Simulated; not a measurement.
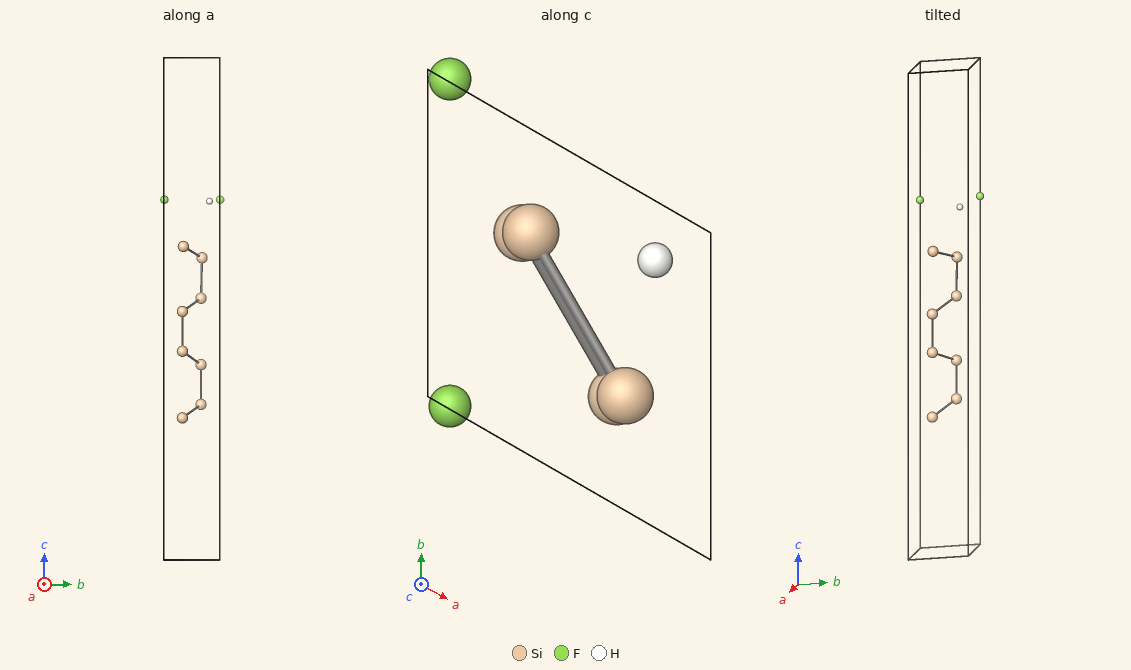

View along the a axis, along the c axis and slightly off an axis, drawn as a ball-and-stick model. The frame is the simulation cell; atoms at its boundary are shown with their periodic copies. Cell: a = 3.825 Å, b = 3.825 Å, c = 29.833 Å, α = 90.00°, β = 90.00°, γ = 120.00°.

Characterise what is shown.

- The structure is one of Si₈HF.
- One cell contains 8 Si, 1 H, 1 F, 10 atoms in all.
- The F atoms are each bonded to one H at about 0.9 Å. H bonds to one F at about 0.9 Å.

It goes back to a structure based on an entry of the Materials Project, from which, or from its relaxed cell, a slab was cut and an adsorbate added. The atoms were relaxed in a fixed cell with the program, DFT PBEsol, scalar-relativistic, plane waves, PAW, but for four held in place.

Some atoms or directions were held in place while the rest relaxed, and force components of up to 0.7 eV/Å remain.

Run time: the PBEsol relaxation behind this (10 atoms in its input) took 16 min (wall time) on 2 threads of Intel Xeon at 2.5 GHz (Skylake/Cascade Lake), with a peak memory of 0.83 GiB. The host was shared, and the program was a development build.
